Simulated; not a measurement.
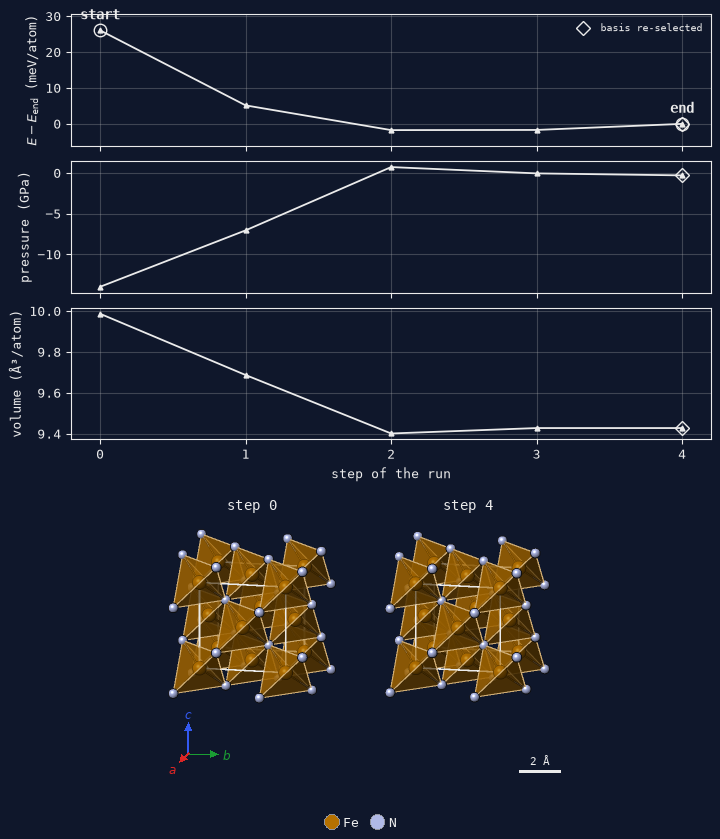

First and last geometry of a relaxation of crystalline FeN (set up in F-43m) (coarse preliminary run), with the history of the run. Style: polyhedral. Shown: the conventional cell (4 times the calculation's cell), slightly off an axis. Lengths and directions refer to the drawn axes.

The calculation used an electronic-structure code, DFT PBE, scalar-relativistic, plane waves, PAW. Set-up: plane-wave cutoff 420 eV; k-point mesh 8 × 8 × 8; occupations gaussian; smearing width 0.1 eV; no spin polarisation; cell and atoms relaxed; force threshold 0.05 eV/Å; at most 80 steps.

What do the curves and the structures tell?

Answer. It converged. Over 3 accepted moves (4 points after the start) the energy falls by 26.1 meV per atom. All forces vanish by symmetry, so only the cell relaxes. Pressure: −13.97 GPa at the start and −0.28 GPa at the end. The SCF was repeated once at an unchanged geometry on a basis and grid sized afresh for the cell, which shifted the energy by 1.7 meV per atom at most. The atoms keep their places relative to the cell (all moves are under 0.005 Å). Cell: a = b = c 4.307 → 4.225 Å (−1.9 %). Volume −5.6 %. Some distances before and after: Fe–N 1.865 → 1.830 Å. The space group stays F-43m (No. 216).

Run time: a run of the PBE cell relaxation behind this (2 atoms in its input) took 6.6 s on one thread of Arm Neoverse V1. Command: `dft run input.yaml --threads 1 --pin off --max-ram 2560MiB --backend cpu --events-out ev --progress --plain --runs-dir out`. The host was shared with other jobs. The program was a development build.
